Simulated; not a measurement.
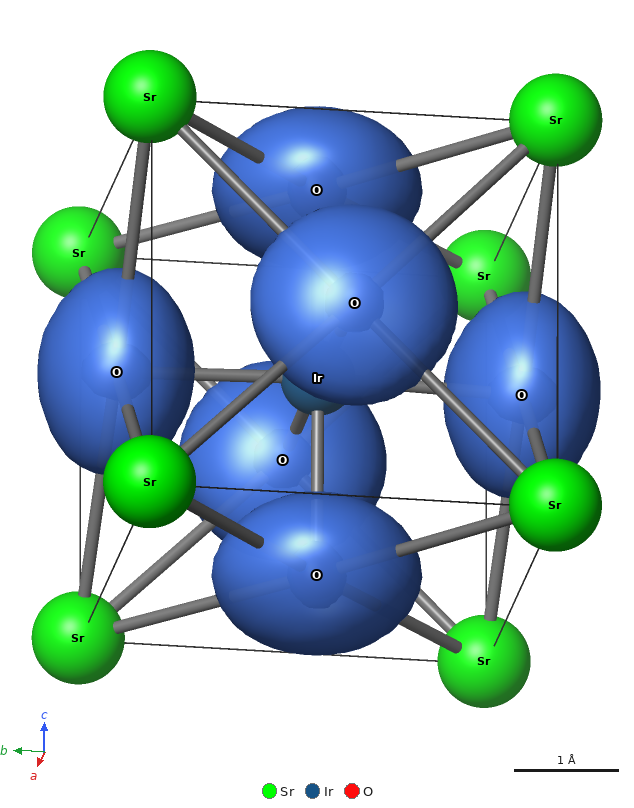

Figure. SrIrO₃. Isosurface of the electron localisation function at 0.6 (blue), seen at an oblique angle. Core shells and regions of very low density are left out. Sticks mark near contacts.

Space group P1; a cell that goes back to a database of computed crystals (as listed there, or changed since), not necessarily the ambient phase; computed without spin polarisation.

These are results of DFT LDA, plane waves, PAW, not measurements.

> What do the ELF domains correspond to?

The ELF exceeds this value in three regions wrapped around O (the valence shell of each), counted in one cell of 5 atoms. Regions shared between cells count once. Along the contacts the grid gives the following. Ir–O (1.96 Å): the ELF peaks at about 0.80 in the valence shell of O, 0.6 Å from its nucleus, and is about 0.20 at the midpoint (no shared electron pair shows on this line). Sr–O (2.76 Å): the ELF is about 0.05 at the midpoint (no localised pair shows between them).

Time and hardware: the run behind this (5 atoms in its input) needed 12 s (wall time) on one thread of Arm Neoverse V1. The host was shared, so the time is rough. The program was a development build.
